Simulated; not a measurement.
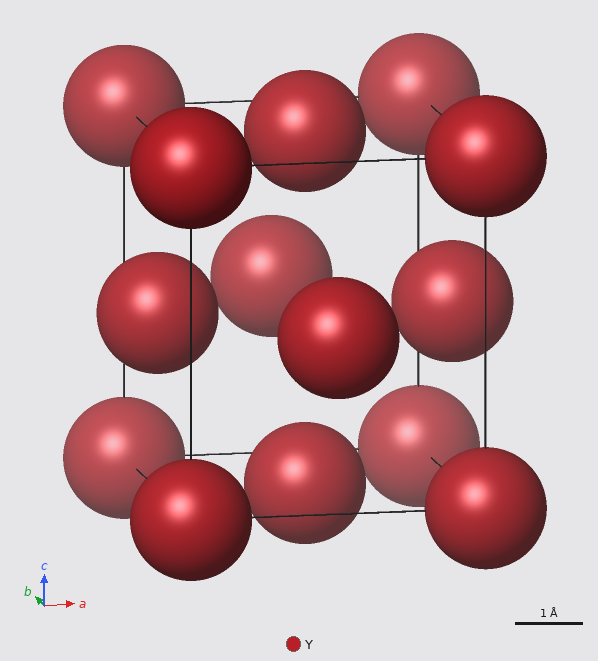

We look at a spheres-only model of the crystal slightly off an axis. The conventional unit cell is outlined; an atom on or near a face, edge or corner is repeated at each equivalent position.

The cell is given by a = 4.535 Å, b = 4.970 Å, c = 5.405 Å, α = 90.00°, β = 90.00°, γ = 90.00°.

Question: How many atoms make up the cell?

Answer: 4 (yttrium), counting shared atoms by their share.

Question: Identify the Bravais lattice.

Answer: Face-centred orthorhombic.

Question: Determine the space group.

Answer: Fmmm (No. 69), with Y on 4a.

Provenance: a structure as deposited in the Crystallography Open Database. The cell was then strained or its atoms displaced on purpose. It was run through an electronic-structure code as a DFT input.

The r2SCAN single point behind this needed 31 s on one thread of Arm Neoverse V1, with a peak memory of 0.56 GiB. The host was shared with other jobs. The program was a development build.
